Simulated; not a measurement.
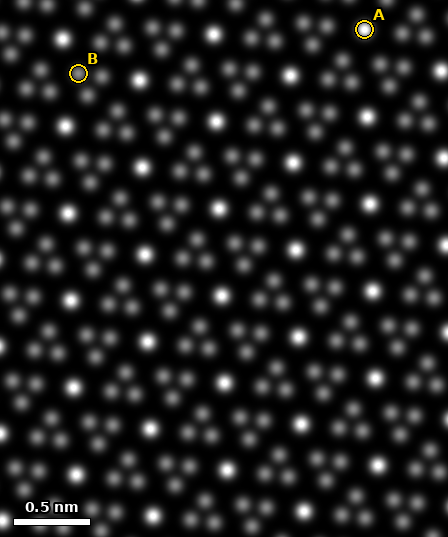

HAADF-like image of Ge (R-3, No. 148) along [001]. The image is simulated as a sum over atoms of Z^1.8, blurred by a 0.86 Å probe (no channelling). The probe carries 25 % of its weight in a tail 2.5 times as wide. Structure: coordinates from a relaxation with DFT PBE, scalar-relativistic, plane waves, PAW.

```cif
data_structure
_symmetry_space_group_name_H-M 'R-3:H'
_symmetry_Int_Tables_number 148
_cell_length_a 10.0142
_cell_length_b 10.0142
_cell_length_c 5.9701
_cell_angle_alpha 90.000
_cell_angle_beta 90.000
_cell_angle_gamma 120.000
_cell_volume 518.50
loop_
_atom_site_label
_atom_site_type_symbol
_atom_site_symmetry_multiplicity
_atom_site_Wyckoff_symbol
_atom_site_fract_x
_atom_site_fract_y
_atom_site_fract_z
_atom_site_occupancy
Ge1 Ge 6 c 0.00000 0.00000 0.71438 1
Ge2 Ge 18 f 0.26719 0.22993 0.76020 1
```

Which atoms make up the marked columns?

Answer. A: Ge (2 Ge per 5.97 Å along the beam; the brightest kind). B: Ge (1 Ge per 5.97 Å along the beam; about 50 % of the brightest peak). Brightness is counted from the darkest point of the image.

Time and hardware: the PBE cell relaxation behind this (8 atoms in its input) took 61 s on 4 threads (processor not recorded). The program was a development build.
